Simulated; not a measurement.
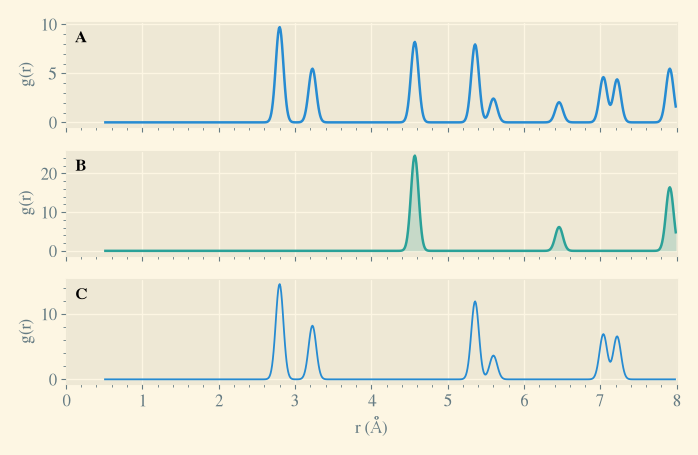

Partial pair correlation functions g(r) computed from the static structure of Ti₃Al, each distance broadened by a Gaussian of σ = 0.05 Å. It is based on the input geometry of an electronic-structure calculation (not necessarily at equilibrium).

```cif
data_structure
_symmetry_space_group_name_H-M 'P 1'
_symmetry_Int_Tables_number 1
_cell_length_a 6.4612
_cell_length_b 6.4612
_cell_length_c 6.4612
_cell_angle_alpha 90.000
_cell_angle_beta 90.000
_cell_angle_gamma 90.000
_cell_volume 269.74
loop_
_atom_site_label
_atom_site_type_symbol
_atom_site_fract_x
_atom_site_fract_y
_atom_site_fract_z
_atom_site_occupancy
Ti1 Ti 0.25000 0.25000 0.75000 1
Ti2 Ti 0.25000 0.75000 0.75000 1
Ti3 Ti 0.00000 0.00000 0.00000 1
Al1 Al 0.50000 0.00000 0.00000 1
Ti4 Ti 0.25000 0.75000 0.25000 1
Ti5 Ti 0.25000 0.25000 0.25000 1
Ti6 Ti 0.00000 0.50000 0.50000 1
Al2 Al 0.50000 0.50000 0.50000 1
Ti7 Ti 0.75000 0.25000 0.25000 1
Ti8 Ti 0.75000 0.75000 0.25000 1
Ti9 Ti 0.50000 0.00000 0.50000 1
Al3 Al 0.00000 0.00000 0.50000 1
Ti10 Ti 0.75000 0.75000 0.75000 1
Ti11 Ti 0.75000 0.25000 0.75000 1
Ti12 Ti 0.50000 0.50000 0.00000 1
Al4 Al 0.00000 0.50000 0.00000 1
```

Which pair of elements belongs to which panel?

Answer. panel A is Ti–Ti (first distance 2.80 Å); panel B is Al–Al (first distance 4.57 Å); panel C is Ti–Al (first distance 2.80 Å).

Tabulate the first and second shells, merging distances less than 0.12 Å apart and averaging over sites.

Answer.
| pair | first shell (Å) | neighbours in it | second shell (Å) | neighbours in the second |
| --- | --- | --- | --- | --- |
| Ti–Ti | 2.80 | 5.33 Ti per Ti | 3.23 | 4 |
| Al–Al | 4.57 | 12 Al per Al | 6.46 | 6 |
| Ti–Al | 2.80 | 2.67 Al per Ti | 3.23 | 2 |

The run behind this (4 atoms in its input, 2 SCF iterations) needed 56 s on one thread of Arm Neoverse V2. Launch command: `dft run input.yaml --threads 1 --pin off --max-ram 2560MiB --backend cpu --events-out ev --progress --plain --runs-dir out`. The host was shared with other jobs. The program was a development build.
